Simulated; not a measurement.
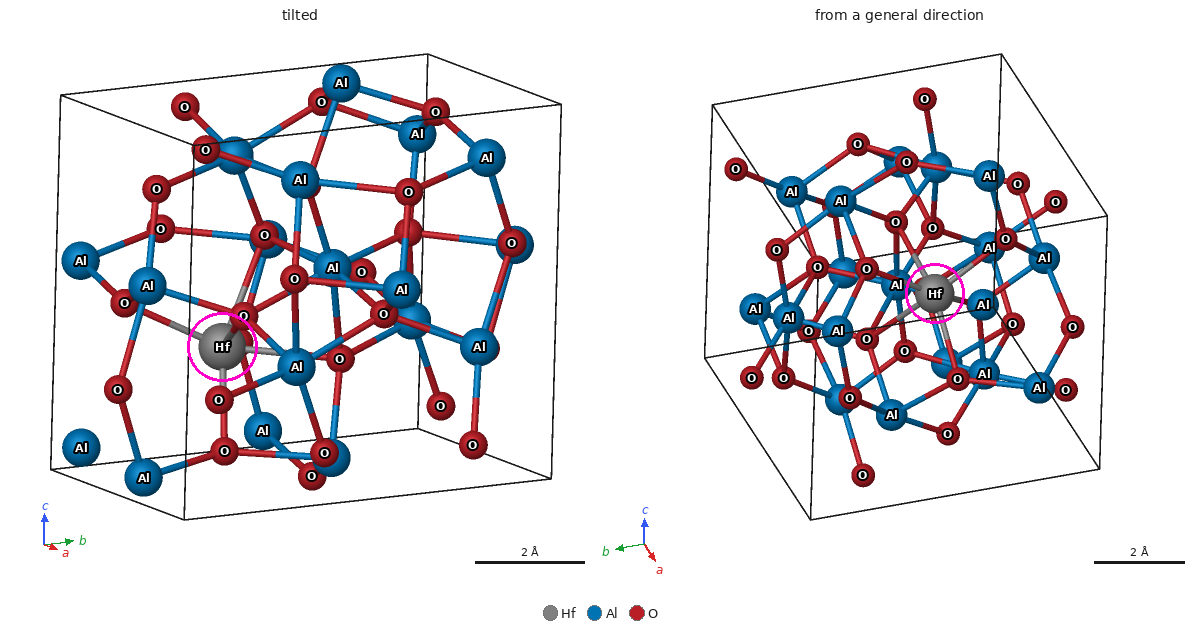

Figure: ball-and-stick view slightly off an axis and from a general direction. Atoms at the boundary of the supercell (the box) are drawn once for each face, edge or corner they touch. The host is Al$_{2}$O$_{3}$, in a cell of 40 sites, and the cell is neutral. A ring marks the defect's site.

Q: Spot the defect.

A: Hafnium on an aluminium site (a substitutional impurity). It is bonded to six O at about 2.0 to 2.2 Å. Some metal-metal contacts may not be counted.

All computed values are from DFT PBE, scalar-relativistic, plane waves, PAW. Settings: wavefunction cutoff 420 eV, 2×2×2 k-points, Gaussian smearing of 0.02 eV, collinear spins.

Q: Does the calculation give a net moment?

A: Yes, a net moment of 1.0 μB per cell in this solution.

The atoms were relaxed in the host's cell with DFT PBE, scalar-relativistic, plane waves, PAW.

Cost: the PBE relaxation behind this (40 atoms in its input) took 54 s on 8 threads of Arm Neoverse V1, with a peak memory of 1.3 GiB. The machine was shared, so the time is rough. The program was a development build.
